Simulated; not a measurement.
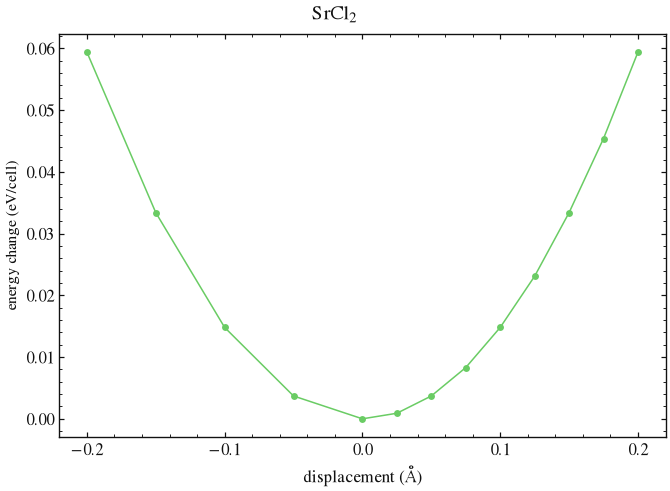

Plotted: energy change against displacement for SrCl₂, space group Fm-3m (No. 225).

The given structure:
```yaml
crystal:
  lattice:
    - [0.00000, 3.48550, 3.48550]
    - [3.48550, 0.00000, 3.48550]
    - [3.48550, 3.48550, 0.00000]
  atoms:
    - { symbol: Sr, position: [0.00000, 0.00000, 0.00000] }
    - { symbol: Cl, position: [0.25000, 0.25000, 0.25000] }
    - { symbol: Cl, position: [0.75000, 0.75000, 0.75000] }
```

Computed with an electronic-structure code: all atoms of one element of a crystal moved along a line, all else fixed, by plane-wave density functional theory with PAW datasets, free energies less that of the undisturbed cell, pressure positive in compression; scalar-relativistic. Level: r2SCAN, no spin polarisation.

wave cutoff 500 eV; k mesh 6×6×6; occupations Gaussian; smearing width 0.05 eV; k shift (0, 0, 0) (mesh steps); start as given; moved element Cl; direction (1, 0, 0) (Cartesian unit vector).

The points at displacement −0.15, −0.05, 0.1 and 0.2 follow from computed ones by symmetry.

From this curve and the settings, what does the calculation give for the force along the direction (sum over moved atoms), pressure and gap on the k mesh at the same points?

The force along the direction (sum over moved atoms) falls from 0.60 eV/Å at displacement −0.200 Å to −0.60 eV/Å at 0.200 Å, and changes sign near 0.000 Å. The pressure goes from 0.891 GPa at displacement −0.200 Å to 0.891 GPa at 0.200 Å, not monotonically, with a low of 0.387 GPa at 0.000 Å. The gap on the k mesh stays open and runs from 5.933 eV at displacement −0.200 Å to 5.933 eV at 0.200 Å, with its largest value, 5.977 eV, at 0.000 Å.

| displacement (Å) | force along the direction (sum over moved atoms) (eV/Å) | pressure (GPa) | gap on the k mesh (eV) |
| --- | --- | --- | --- |
| −0.200 | 0.60 | 0.891 | 5.933 |
| −0.150 | 0.45 | 0.671 | 5.950 |
| −0.100 | 0.30 | 0.514 | 5.964 |
| −0.050 | 0.15 | 0.419 | 5.974 |
| 0.000 | 0.00 | 0.387 | 5.977 |
| 0.025 | −0.07 | 0.395 | 5.976 |
| 0.050 | −0.15 | 0.419 | 5.974 |
| 0.075 | −0.22 | 0.459 | 5.970 |
| 0.100 | −0.30 | 0.514 | 5.964 |
| 0.125 | −0.37 | 0.585 | 5.958 |
| 0.150 | −0.45 | 0.671 | 5.950 |
| 0.175 | −0.52 | 0.773 | 5.942 |
| 0.200 | −0.60 | 0.891 | 5.933 |

Keep in mind: reference crystal is not relaxed.

Timing: 7 of the runs behind this (r2SCAN single point; inputs of 3 atoms) took 4.5 to 10 s of wall time each (median 9.8 s), on one thread of Arm Neoverse V1. Launch command: `dft run input.yaml --threads 1 --pin off --max-ram 2560MiB --backend cpu --events-out ev --progress --plain --runs-dir out`. The hosts were shared, and the program was a development build.
